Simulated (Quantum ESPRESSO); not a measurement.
# Geometry relaxation of Ta (part 1 of 2)

Ta (Cmcm, 2 atoms in the cell), computed with Kohn-Sham DFT of a periodic cell, PBEsol, GBRV 1.5 PBEsol, no spin polarisation (Quantum ESPRESSO 7.5).

The structure derives from a Materials Project entry.

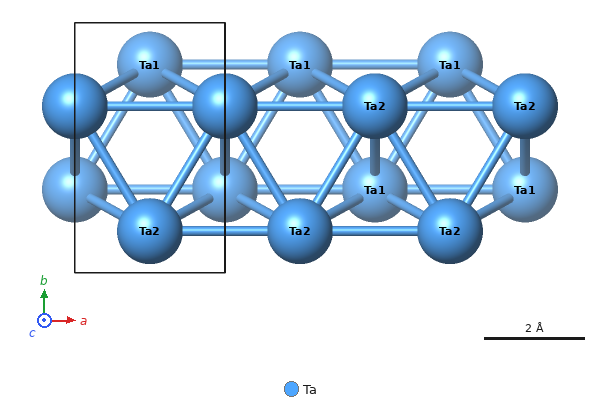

Figure 1. The input geometry (ball-and-stick view of the cell 2 times as large as that of the calculation, set on its symmetry axes, repeated 3 × 1 × 1, along the c axis; atoms are numbered from 1 in the order of the input). An atom can appear more than once, as a periodic image.

Input file
```
&CONTROL
  calculation = 'relax'
  prefix = 'pwscf'
  outdir = './tmp'
  pseudo_dir = './pseudo'
  tprnfor = .true.
  tstress = .true.
  disk_io = 'low'
  nstep = 40
  forc_conv_thr = 0.0004
  etot_conv_thr = 1d-05
/
&SYSTEM
  ibrav = 0
  nat = 2
  ntyp = 1
  ecutwfc = 56
  ecutrho = 448
  nbnd = 20
  occupations = 'smearing'
  smearing = 'fd'
  degauss = 0.00367493
/
&ELECTRONS
  conv_thr = 4d-10
  electron_maxstep = 120
  mixing_beta = 0.5
/
&IONS
  ion_dynamics = 'bfgs'
/
ATOMIC_SPECIES
Ta   180.9479 ta_pbesol_v1.uspp.F.UPF
CELL_PARAMETERS angstrom
   3.0163869555    0.0000000000    0.0000000000
  -1.5081934778    2.5117958953    0.0000000000
   0.0000000000    0.0000000000    5.1662740000
ATOMIC_POSITIONS angstrom
Ta    -0.0000000002    1.6745305970    1.2915685000
Ta     1.5081934779    0.8372652983    3.8747055000
K_POINTS automatic
11 11 5 0 0 0
```

Command:
```bash
OMP_NUM_THREADS=1 mpirun -n 2 pw.x -nk 2 -in pw.in > pw.out
```

What the program printed
```
This program is part of the open-source Quantum ESPRESSO suite
     for quantum simulation of materials; please cite
         "P. Giannozzi et al., J. Phys.:Condens. Matter 21 395502 (2009);
         "P. Giannozzi et al., J. Phys.:Condens. Matter 29 465901 (2017);
         "P. Giannozzi et al., J. Chem. Phys. 152 154105 (2020);
          URL
     in publications or presentations arising from this work. More details at

     Message from routine setup:
     using ibrav=0 with symmetry is DISCOURAGED, use correct ibrav instead

     K-points division:     npool     =       2
     Subspace diagonalization in iterative solution of the eigenvalue problem:
     a serial algorithm will be used

     G-vector sticks info
     --------------------
     sticks:   dense  smooth     PW     G-vecs:    dense   smooth      PW
     Sum         957     487    151                42285    14965    2591

     Using Slab Decomposition

     bravais-lattice index     =            0
     lattice parameter (alat)  =       5.7001  a.u.
     unit-cell volume          =     264.1469 (a.u.)^3
     number of atoms/cell      =            2
     number of atomic types    =            1
     number of electrons       =        26.00
     number of Kohn-Sham states=           20
     kinetic-energy cutoff     =      56.0000  Ry
     charge density cutoff     =     448.0000  Ry
     scf convergence threshold =      4.0E-10
     mixing beta               =       0.5000
     number of iterations used =            8  plain     mixing
     energy convergence thresh.=      1.0E-05
     force convergence thresh. =      4.0E-04
     Exchange-correlation= SLA  PW   PSX  PSC
                           (   1   4  10   8   0   0   0)
     nstep                     =           40

     celldm(1)=   5.700145  celldm(2)=   0.000000  celldm(3)=   0.000000
     celldm(4)=   0.000000  celldm(5)=   0.000000  celldm(6)=   0.000000

     crystal axes: (cart. coord. in units of alat)
               a(1) = (   1.000000   0.000000   0.000000 )
               a(2) = (  -0.500000   0.832717   0.000000 )
               a(3) = (   0.000000   0.000000   1.712736 )

     reciprocal axes: (cart. coord. in units 2 pi/alat)
               b(1) = (  1.000000  0.600444 -0.000000 )
               b(2) = (  0.000000  1.200889  0.000000 )
               b(3) = (  0.000000 -0.000000  0.583861 )

     PseudoPot. # 1 for Ta read from file:
     ta_pbesol_v1.uspp.F.UPF
     Pseudo is Ultrasoft + core correction, Zval = 13.0
     Generated by new atomic code, or converted to UPF format
     Using radial grid of  921 points,  7 beta functions with:
                l(1) =   0
                l(2) =   0
                l(3) =   1
                l(4) =   1
                l(5) =   2
                l(6) =   2
                l(7) =   3
     Q(r) pseudized with  6 coefficients,  rinner =    1.300   1.300   1.300
                                                       1.300   1.300   1.300
                                                       1.300

     atomic species   valence    mass     pseudopotential
     Ta               13.00   180.94790     Ta( 1.00)

      8 Sym. Ops., with inversion, found ( 4 have fractional translation)

   Cartesian axes

     site n.     atom                  positions (alat units)
         1        Ta     tau(   1) = (  -0.0000000   0.5551445   0.4281840  )
         2        Ta     tau(   2) = (   0.5000000   0.2775722   1.2845519  )

     number of k points=   108  Fermi-Dirac smearing, width (Ry)=  0.0037

     Number of k-points >= 100: set verbosity='high' to print them.

     Dense  grid:    42285 G-vectors     FFT dimensions: (  40,  40,  72)

     Smooth grid:    14965 G-vectors     FFT dimensions: (  27,  27,  48)

     Initial potential from superposition of free atoms

     starting charge      25.9980, renormalised to      26.0000

     negative rho (up, down):  1.865E-01 0.000E+00
     Starting wfcs are   26 randomized atomic wfcs

     Self-consistent Calculation

     iteration #  1     ecut=    56.00 Ry     beta= 0.50
     Davidson diagonalization with overlap
     ethr =  1.00E-02,  avg # of iterations =  2.0

     Threshold (ethr) on eigenvalues was too large:
     Diagonalizing with lowered threshold

     Davidson diagonalization with overlap
     ethr =  1.91E-04,  avg # of iterations =  2.5

     negative rho (up, down):  1.908E-01 0.000E+00

     total energy              =    -283.45077399 Ry
     estimated scf accuracy    <       0.05720811 Ry

     iteration #  2     ecut=    56.00 Ry     beta= 0.50
     Davidson diagonalization with overlap
     ethr =  2.20E-04,  avg # of iterations =  2.0

     negative rho (up, down):  1.945E-01 0.000E+00

     total energy              =    -283.45423453 Ry
     estimated scf accuracy    <       0.00478108 Ry

     iteration #  3     ecut=    56.00 Ry     beta= 0.50
     Davidson diagonalization with overlap
     ethr =  1.84E-05,  avg # of iterations =  2.1

     negative rho (up, down):  1.962E-01 0.000E+00

     total energy              =    -283.45474286 Ry
     estimated scf accuracy    <       0.00027780 Ry

     iteration #  4     ecut=    56.00 Ry     beta= 0.50
     Davidson diagonalization with overlap
     ethr =  1.07E-06,  avg # of iterations =  2.1

     negative rho (up, down):  1.962E-01 0.000E+00

     total energy              =    -283.45475948 Ry
     estimated scf accuracy    <       0.00000734 Ry

     iteration #  5     ecut=    56.00 Ry     beta= 0.50
     Davidson diagonalization with overlap
     ethr =  2.82E-08,  avg # of iterations =  2.2

     negative rho (up, down):  1.963E-01 0.000E+00

     total energy              =    -283.45476140 Ry
     estimated scf accuracy    <       0.00000046 Ry

     iteration #  6     ecut=    56.00 Ry     beta= 0.50
     Davidson diagonalization with overlap
     ethr =  1.78E-09,  avg # of iterations =  2.0

     negative rho (up, down):  1.963E-01 0.000E+00

     total energy              =    -283.45476147 Ry
     estimated scf accuracy    <       0.00000004 Ry

     iteration #  7     ecut=    56.00 Ry     beta= 0.50
     Davidson diagonalization with overlap
     ethr =  1.61E-10,  avg # of iterations =  1.5

     negative rho (up, down):  1.963E-01 0.000E+00

     total energy              =    -283.45476147 Ry
     estimated scf accuracy    <          4.7E-09 Ry

     iteration #  8     ecut=    56.00 Ry     beta= 0.50
     Davidson diagonalization with overlap
     ethr =  1.81E-11,  avg # of iterations =  2.0

     negative rho (up, down):  1.963E-01 0.000E+00

     End of self-consistent calculation

     Number of k-points >= 100: set verbosity='high' to print the bands.

     the Fermi energy is    17.1700 ev

!    total energy              =    -283.45476147 Ry
     estimated scf accuracy    <          6.6E-11 Ry
     smearing contrib. (-TS)   =      -0.00180196 Ry
     internal energy E=F+TS    =    -283.45295952 Ry

     The total energy is F=E-TS. E is the sum of the following terms:
     one-electron contribution =     -38.49471054 Ry
     hartree contribution      =      30.43186871 Ry
     xc contribution           =     -83.84671001 Ry
     ewald contribution        =    -191.54340767 Ry

     convergence has been achieved in   8 iterations

     negative rho (up, down):  1.963E-01 0.000E+00

     Forces acting on atoms (cartesian axes, Ry/au):

     atom    1 type  1   force =     0.00000000   -0.00607382    0.00000000
     atom    2 type  1   force =     0.00000000    0.00607382    0.00000000

     Total force =     0.008590     Total SCF correction =     0.000000

     Computing stress (Cartesian axis) and pressure

     negative rho (up, down):  1.963E-01 0.000E+00
          total   stress  (Ry/bohr**3)                   (kbar)     P=     -138.07
  -0.00112492  -0.00000000   0.00000000         -165.48       -0.00        0.00
  -0.00000000  -0.00097661   0.00000000           -0.00     -143.66        0.00
   0.00000000   0.00000000  -0.00071412            0.00        0.00     -105.05

     BFGS Geometry Optimization
     Energy error            =      7.4E-05 Ry
     Gradient error          =      6.1E-03 Ry/Bohr

     number of scf cycles    =   1
     number of bfgs steps    =   0

     energy             new  =    -283.4547614740 Ry

     new trust radius        =       0.0060738219 bohr
     new conv_thr            =       0.0000000004 Ry

ATOMIC_POSITIONS (angstrom)
Ta              -0.0000000002        1.6713164689        1.2915685000
Ta               1.5081934779        0.8404794264        3.8747055000

     NEW-OLD atomic charge density approx. for the potential

     negative rho (up, down):  1.962E-01 0.000E+00

     Self-consistent Calculation

     iteration #  1     ecut=    56.00 Ry     beta= 0.50
     Davidson diagonalization with overlap
     ethr =  1.00E-06,  avg # of iterations =  3.0

     Threshold (ethr) on eigenvalues was too large:
     Diagonalizing with lowered threshold

     Davidson diagonalization with overlap
     ethr =  6.35E-09,  avg # of iterations =  2.5

     negative rho (up, down):  1.962E-01 0.000E+00

     total energy              =    -283.45483709 Ry
     estimated scf accuracy    <       0.00000173 Ry

     iteration #  2     ecut=    56.00 Ry     beta= 0.50
     Davidson diagonalization with overlap
     ethr =  6.67E-09,  avg # of iterations =  1.0

     negative rho (up, down):  1.962E-01 0.000E+00

     total energy              =    -283.45483713 Ry
     estimated scf accuracy    <       0.00000028 Ry

[... 159 further cycles ...]
     iteration #  2     ecut=    56.00 Ry     beta= 0.50
     Davidson diagonalization with overlap
     ethr =  2.81E-07,  avg # of iterations =  1.1

     negative rho (up, down):  1.981E-01 0.000E+00

     total energy              =    -283.48212598 Ry
     estimated scf accuracy    <       0.00001180 Ry

     iteration #  3     ecut=    56.00 Ry     beta= 0.50
     Davidson diagonalization with overlap
     ethr =  4.54E-08,  avg # of iterations =  1.1

     negative rho (up, down):  1.981E-01 0.000E+00

     total energy              =    -283.48212646 Ry
     estimated scf accuracy    <       0.00000045 Ry

     iteration #  4     ecut=    56.00 Ry     beta= 0.50
     Davidson diagonalization with overlap
     ethr =  1.72E-09,  avg # of iterations =  1.3

     negative rho (up, down):  1.981E-01 0.000E+00

     total energy              =    -283.48212648 Ry
     estimated scf accuracy    <          3.7E-09 Ry

     iteration #  5     ecut=    56.00 Ry     beta= 0.50
     Davidson diagonalization with overlap
     ethr =  1.41E-11,  avg # of iterations =  2.8

     negative rho (up, down):  1.981E-01 0.000E+00

     total energy              =    -283.48212648 Ry
     estimated scf accuracy    <          1.2E-10 Ry

     iteration #  6     ecut=    56.00 Ry     beta= 0.50
     Davidson diagonalization with overlap
     ethr =  4.67E-13,  avg # of iterations =  2.1

     negative rho (up, down):  1.981E-01 0.000E+00

     End of self-consistent calculation

     Number of k-points >= 100: set verbosity='high' to print the bands.

     the Fermi energy is    16.9137 ev

!    total energy              =    -283.48212648 Ry
     estimated scf accuracy    <          5.7E-12 Ry
     smearing contrib. (-TS)   =      -0.00124863 Ry
     internal energy E=F+TS    =    -283.48087785 Ry

     The total energy is F=E-TS. E is the sum of the following terms:
     one-electron contribution =     -38.61625098 Ry
     hartree contribution      =      30.42994019 Ry
     xc contribution           =     -83.84098760 Ry
     ewald contribution        =    -191.45357946 Ry

     convergence has been achieved in   6 iterations

     negative rho (up, down):  1.981E-01 0.000E+00

     Forces acting on atoms (cartesian axes, Ry/au):

     atom    1 type  1   force =     0.00000000    0.00026903    0.00000000
     atom    2 type  1   force =     0.00000000   -0.00026903    0.00000000

     Total force =     0.000380     Total SCF correction =     0.000001

     Computing stress (Cartesian axis) and pressure

     negative rho (up, down):  1.981E-01 0.000E+00
          total   stress  (Ry/bohr**3)                   (kbar)     P=     -151.13
  -0.00059062  -0.00000000   0.00000000          -86.88       -0.00        0.00
  -0.00000000  -0.00111575  -0.00000000           -0.00     -164.13       -0.00
   0.00000000   0.00000000  -0.00137574            0.00        0.00     -202.38

     Energy error            =      1.1E-04 Ry
     Gradient error          =      2.7E-04 Ry/Bohr

     number of scf cycles    =  34
     number of bfgs steps    =  33

     energy             old  =    -283.4820120149 Ry
     energy             new  =    -283.4821264840 Ry

     CASE: energy            _new < energy            _old

     new trust radius        =       0.0029683760 bohr
     new conv_thr            =            4.0E-12 Ry

ATOMIC_POSITIONS (angstrom)
Ta              -0.0000000002        1.2559207881        1.2915685000
Ta               1.5081934779        1.2558751072        3.8747055000

     NEW-OLD atomic charge density approx. for the potential

     negative rho (up, down):  1.981E-01 0.000E+00

     Self-consistent Calculation

     iteration #  1     ecut=    56.00 Ry     beta= 0.50
     Davidson diagonalization with overlap
     ethr =  1.00E-06,  avg # of iterations =  2.9

     Threshold (ethr) on eigenvalues was too large:
     Diagonalizing with lowered threshold

     Davidson diagonalization with overlap
     ethr =  1.60E-09,  avg # of iterations =  2.9

     negative rho (up, down):  1.981E-01 0.000E+00

     total energy              =    -283.48212725 Ry
     estimated scf accuracy    <       0.00000044 Ry

     iteration #  2     ecut=    56.00 Ry     beta= 0.50
     Davidson diagonalization with overlap
     ethr =  1.67E-09,  avg # of iterations =  1.0

     negative rho (up, down):  1.981E-01 0.000E+00

     total energy              =    -283.48212726 Ry
     estimated scf accuracy    <       0.00000007 Ry

     iteration #  3     ecut=    56.00 Ry     beta= 0.50
     Davidson diagonalization with overlap
     ethr =  2.70E-10,  avg # of iterations =  1.0

     negative rho (up, down):  1.981E-01 0.000E+00

     total energy              =    -283.48212726 Ry
     estimated scf accuracy    <          2.6E-09 Ry

     iteration #  4     ecut=    56.00 Ry     beta= 0.50
     Davidson diagonalization with overlap
     ethr =  1.01E-11,  avg # of iterations =  1.2

     negative rho (up, down):  1.981E-01 0.000E+00

     total energy              =    -283.48212726 Ry
     estimated scf accuracy    <          2.2E-11 Ry

     iteration #  5     ecut=    56.00 Ry     beta= 0.50
     Davidson diagonalization with overlap
     ethr =  1.00E-13,  avg # of iterations =  2.5

     negative rho (up, down):  1.981E-01 0.000E+00

     End of self-consistent calculation

     Number of k-points >= 100: set verbosity='high' to print the bands.

     the Fermi energy is    16.9137 ev

!    total energy              =    -283.48212726 Ry
     estimated scf accuracy    <          4.2E-13 Ry
     smearing contrib. (-TS)   =      -0.00124862 Ry
     internal energy E=F+TS    =    -283.48087864 Ry

     The total energy is F=E-TS. E is the sum of the following terms:
     one-electron contribution =     -38.61625813 Ry
     hartree contribution      =      30.42994262 Ry
     xc contribution           =     -83.84098767 Ry
     ewald contribution        =    -191.45357546 Ry

     convergence has been achieved in   5 iterations

     negative rho (up, down):  1.981E-01 0.000E+00

     Forces acting on atoms (cartesian axes, Ry/au):

     atom    1 type  1   force =     0.00000000   -0.00000425    0.00000000
     atom    2 type  1   force =     0.00000000    0.00000425    0.00000000

     Total force =     0.000006     Total SCF correction =     0.000002
     SCF correction compared to forces is large: reduce conv_thr to get better values

     Computing stress (Cartesian axis) and pressure

     negative rho (up, down):  1.981E-01 0.000E+00
          total   stress  (Ry/bohr**3)                   (kbar)     P=     -151.13
  -0.00059062  -0.00000000   0.00000000          -86.88       -0.00        0.00
  -0.00000000  -0.00111573   0.00000000           -0.00     -164.13        0.00
   0.00000000   0.00000000  -0.00137576            0.00        0.00     -202.38

     Energy error            =      7.8E-07 Ry
     Gradient error          =      4.3E-06 Ry/Bohr

     bfgs converged in  35 scf cycles and  34 bfgs steps
     (criteria: energy <  1.0E-05 Ry, force <  4.0E-04 Ry/Bohr)

     End of BFGS Geometry Optimization

     Final energy             =    -283.4821272640 Ry

     File ./tmp/pwscf.bfgs deleted, as requested
Begin final coordinates

ATOMIC_POSITIONS (angstrom)
Ta              -0.0000000002        1.2559207881        1.2915685000
Ta               1.5081934779        1.2558751072        3.8747055000
End final coordinates

=------------------------------------------------------------------------------=
   JOB DONE.
=------------------------------------------------------------------------------=
```

The PBEsol relaxation behind this (2 atoms in its input) took 13 min (wall time) on 2 MPI ranks of Arm Neoverse V1. The host was shared with other jobs, which can slow a run.
